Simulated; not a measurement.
CaIn (space group Pm-3m, No. 221): the geometry relaxed with the program, DFT PBE, scalar-relativistic, plane waves, PAW.

```
Ca In
1.0
     3.86245    0.00000    0.00000
     0.00000    3.86245    0.00000
     0.00000    0.00000    3.86245
Ca In
1 1
Cartesian
  0.0000 0.0000 0.0000
  1.9312 1.9312 1.9312
```

Bonds are taken as Ca–In below 3.8 Å. Simplification: prune 0- and 1-connected atoms, fold 2-connected ones into links.

What net does this leave?

The result is a uninodal 8-connected, three-periodic net: Ca and In are 8-connected nodes. It is the bcu net, known from CsCl and the body-centred cubic metals. It is a single net, without interpenetration.

```csv
node,links,point symbol,coordination sequence
Ca and In,8,4²⁴·6⁴,8 26 56 98 152 218 296 386 488 602
```

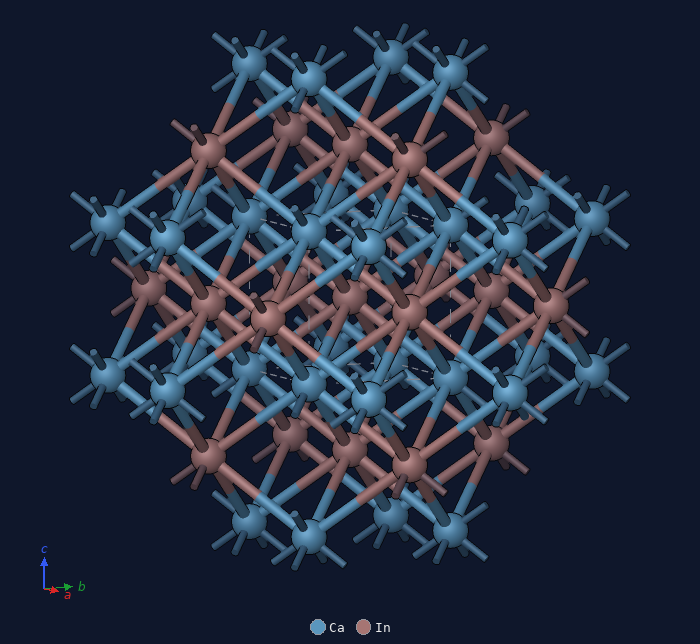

Nodes are coloured by element. Edges to nodes outside the piece are drawn as stubs.

Timing: a run of the PBE cell relaxation behind this (2 atoms in its input) took 11 s on 2 threads of Arm Neoverse V1. The host was shared with other jobs. The program was a development build.
